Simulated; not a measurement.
**A Fermi-surface study of Sn$_{2}$Pt (space group Fm-3m, No. 225)**

Input

```yaml
crystal:
  lattice:
    - [0.0, 3.2125, 3.2125]
    - [3.2125, 0.0, 3.2125]
    - [3.2125, 3.2125, 0.0]
  atoms:
    - { symbol: Sn, position: [0.25, 0.25, 0.25] }
    - { symbol: Sn, position: [0.75, 0.75, 0.75] }
    - { symbol: Pt, position: [0.0, 0.0, 0.0] }
basis:
  ecutwfc: 420
kpoints:
  mp_grid: { grid: [10, 10, 10] }
hamiltonian:
  xc: pbe
scf:
  occupations: { method: gaussian, width: 0.05 }
output:
  forces: true
  eigenvalues: true
  eigenstates:
    nscf_kmesh: { grid: [28, 28, 28] }
    top_band: c12
    de_dk: true
    localisation: true
  stress: true
checkpoint:
  write: ck
  compress: false
  write_wavefunctions: false
  write_every: 100000
magnetization:
  noncollinear: true
  spin_orbit: true
```

Launched as:

```sh
dft run input.yaml --threads 1 --pin off --max-ram 3072MiB --backend cpu --events-out ev --progress --plain --runs-dir out
```

The calculation used DFT PBE, spin-orbit coupling, plane waves, PAW; levels and slopes on a dense k mesh at the converged density. Non-magnetic. With an inversion centre and no moment every band is doubly degenerate; a pair is shown and named once. Mesh 28×28×28, interpolated with the band slopes. The geometry was not relaxed (residual pressure 6 GPa).

### 1. The sheets

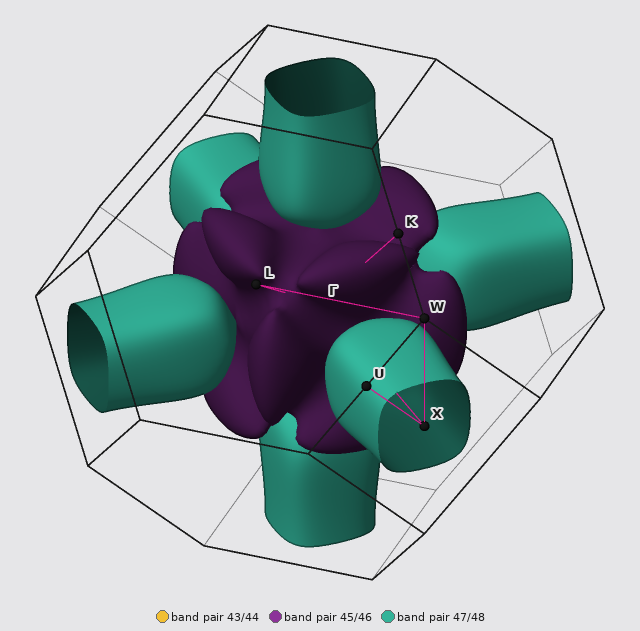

The figure shows the computed Fermi surface of this crystal. Each colour is one band. The brighter face of a sheet looks towards empty states.

> Describe the Fermi surface sheet by sheet.

Three doubly degenerate bands cross the Fermi level; this is a three-dimensional metal.

Band pair 43/44: one hole pocket centred at Γ (1.6 % of the zone).
Band pair 45/46: one hole pocket centred at Γ (11 % of the zone).
Band pair 47/48: three electron pockets centred at X (each 4.3 % of the zone).
A pocket cut by a face of the zone is counted once with the part on the opposite face.

### 2. Quantum oscillations

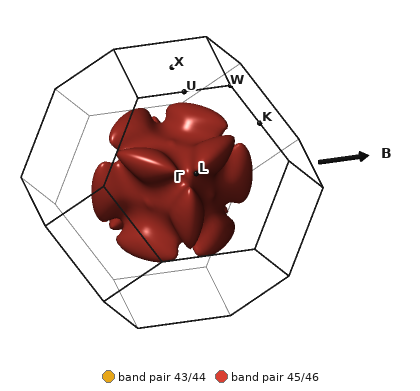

Bands of this crystal with a closed pocket at the Fermi level (other bands may have more); the arrow B points along ⟨110⟩. Each colour is one band. The brighter face of a sheet looks towards empty states. Conventional cell: a = 6.42 Å, b = 6.42 Å, c = 6.42 Å, α = 90.00°, β = 90.00°, γ = 90.00°.

> Estimate the largest cross-section normal to ⟨110⟩, and the quantum-oscillation frequency for a field along ⟨110⟩, of the pocket of band pair 43/44 at Γ and the pocket of band pair 45/46 at Γ.

The hole pocket of band pair 43/44 at Γ: about 0.18 Å⁻², so F = ħA/2πe ≈ 1.9 kT; it holds 0.032 holes per cell. The hole pocket of band pair 45/46 at Γ: about 0.67 Å⁻², so F = ħA/2πe ≈ 7.0 kT; it holds 0.22 holes per cell.

### 3. Speeds

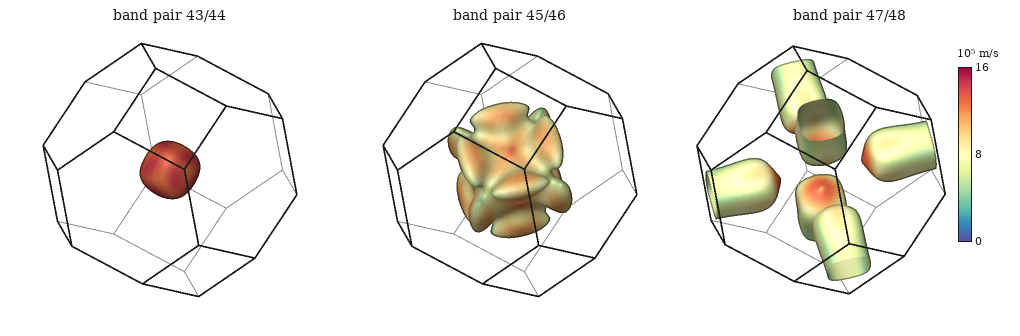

Fermi surface of this crystal, coloured by the Fermi speed.

> How fast are the electrons on each sheet?

Band pair 43/44: 12 to 14 × 10⁵ m/s over most of the sheet, 13 × 10⁵ m/s on average over states. Band pair 45/46: 5.8 to 12 × 10⁵ m/s over most of the sheet, 8.9 × 10⁵ m/s on average over states. Band pair 47/48: 5.2 to 12 × 10⁵ m/s over most of the sheet, 7.4 × 10⁵ m/s on average over states.

> Which of these bands adds most to the density of states at the Fermi level?

Band pair 47/48, with 0.57 of 1.0 states/eV per cell.

### 4. Weight on the atoms

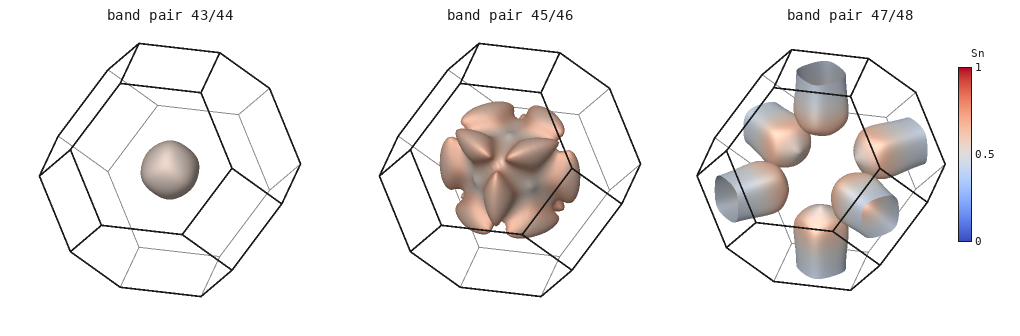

Fermi surface of this crystal, coloured by the weight of the states on Sn (Voronoi cells).

> How much Sn character do the sheets have, and what else?

Band pair 43/44: Sn (55 %) and Pt (45 %). Band pair 45/46: Sn (63 %) and Pt (37 %). Band pair 47/48: Sn (53 %) and Pt (47 %).

### 5. Cuts and bands

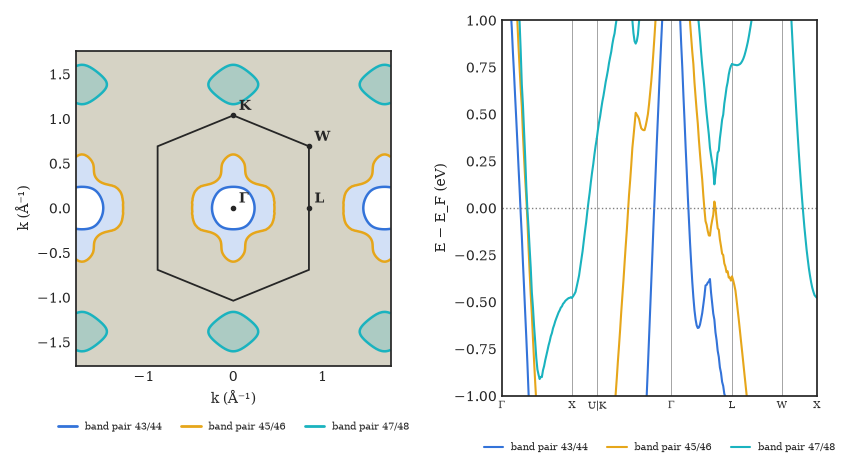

This crystal: cut through the Fermi surface in the plane through Γ, L and W, filled states shaded, and the bands that cross the Fermi level.

> For each band, read its level at the labelled points (eV from the Fermi level).

```
           band      Γ      X      L      W
band pair 43/44  above  below  below  below
band pair 45/46  above  below  −0.36  below
band pair 47/48  above  −0.48  +0.77  above
```

Negative values are filled states; "above" and "below" lie outside the plotted window.

Necks and pockets thinner than about two mesh steps aren't resolved, so separate pockets may in truth be joined.

The run (self-consistency and the dense mesh) took 19 min on 1 thread of Arm Neoverse N1, on a shared host, peak memory 2 GiB.
